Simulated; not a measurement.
The coordinates of a crystal:

```xyz
6
Lattice="4.3795 0.1458 0.1115 0.1458 4.5783 -0.0870 0.1805 -0.1408 8.1548" Properties=species:S:1:pos:R:3 pbc="T T T"
Ba    4.4837    2.4106    1.4814
I     0.1985    2.1725    5.3485
H     0.3557    4.4179    8.0612
H     2.4482    2.1997    8.1518
Ba    2.5033    4.5314    6.7245
I     2.4145    4.5901    2.7427
```

**What does this file describe?**

Formula: BaHI. Apart from translations it has no symmetry (space group P1). It is a distorted form of a primitive tetragonal structure, space group P4/nmm (No. 129) within 0.60 Å: PbFCl type. One cell contains 2 Ba, 2 H, 2 I, 6 atoms in all.

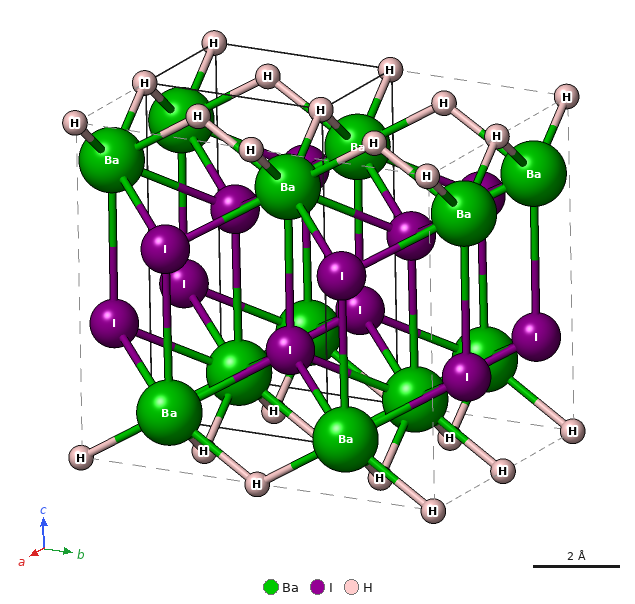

The crystal in a ball-and-stick representation, seen slightly off an axis. The structure is repeated 2×2×1 times; solid lines mark one unit cell.

The initial geometry was a structure as deposited in the Crystallography Open Database. The cell was then strained or its atoms displaced on purpose. An electronic-structure calculation with the program was run on it.

The PBEsol single point behind this (6 atoms in its input) took 91 s of wall time on one thread of Intel Xeon at 2.5 GHz (Skylake/Cascade Lake), with a peak memory of 0.59 GiB. The host was shared, and the program was a development build.
